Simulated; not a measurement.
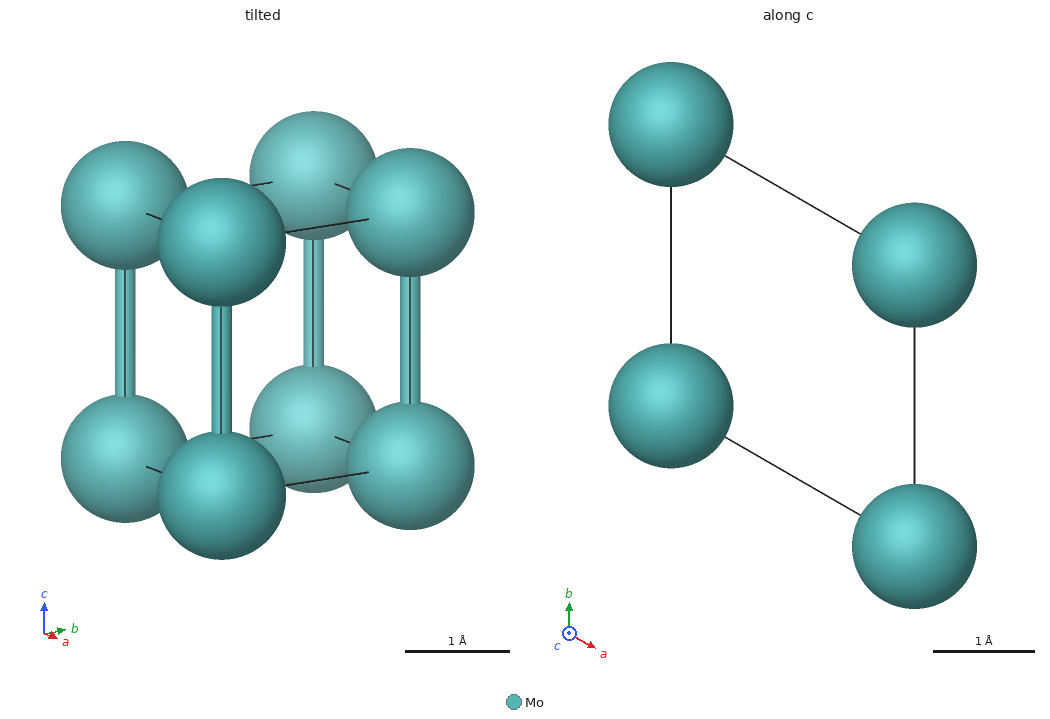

We look at a ball-and-stick model of the crystal slightly off an axis and along the c axis. Thin lines show the conventional unit cell, with boundary atoms drawn in all their periodic places. Cell: a = 2.790 Å, b = 2.790 Å, c = 2.458 Å, α = 90.00°, β = 90.00°, γ = 120.00°.

Explain the picture.

- The element is molybdenum.
- Space group: P6/mmm (No. 191). Lattice: primitive hexagonal.
- The arrangement is known as simple hexagonal.
- The cell holds one atom.
- The numbers of neighbours within bonding distance are Mo 2. Some metal-metal contacts may not be counted.

The cell started as a structure listed in the Materials Project. The cell was then strained or its atoms displaced on purpose. It was run through an electronic-structure code as a DFT input.

Time and hardware: the r2SCAN single point behind this took 4.2 s on 2 threads of Intel Xeon 6975P-C (Granite Rapids), with a peak memory of 0.52 GiB. The host was shared, and the program was a development build.
